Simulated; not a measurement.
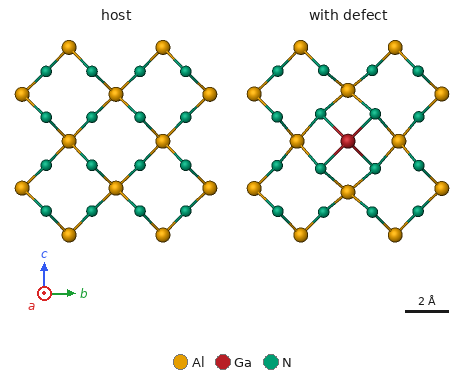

Left: perfect Al$_{3}$GaN$_{4}$. Right: the same region with one point defect, after relaxing the atoms in a supercell of 32 sites. A ball-and-stick model of the atoms within 5.4 Å of one point, in a slice 3.4 Å thick across the line of sight, seen along the a axis.

These are results of DFT PBE, scalar-relativistic, plane waves, PAW, not measurements. Set-up: plane-wave cutoff 420 eV; k-point mesh 2 × 2 × 2; occupations gaussian; smearing width 0.01 eV; mesh shifted by (0.5, 0.5, 0.5); collinear spin. The cell is small and the k-mesh coarse, so the numbers are rough. The axes drawn are those of the host's conventional cell.

**Which defect is it?**

An extra gallium atom is put between the host's atoms (an interstitial).

The charge state of the cell is 0.

**What does the relaxation do around it?**

The Ga atom starts with 4 N at 1.94 Å, 2 Ga at 2.22 Å, 4 Al at 2.22 Å around its place and ends with 4 N at 2.12 Å, 2 Ga at 2.34 Å, 4 Al at 2.41 Å. Of the host's atoms, a nitrogen atom moves furthest from its site, by 0.23 Å. Relaxing the atoms from the host's sites lowers the energy by 3.37 eV. At a tolerance of 0.02 Å the relaxed supercell has space group I-42m.

Wall time of the runs, where recorded: PBE single point (32 atoms), 4.7 s; PBE relaxation (33 atoms), 3 min. They ran on 4 threads of Arm Neoverse V1. Launch command: `dft run input.yaml --threads 4 --pin off --max-ram 10240MiB --backend cpu --events-out ev --progress --plain --runs-dir out`. This isn't a like-for-like benchmark. The machines were shared, so the times are rough. The program was a development build.
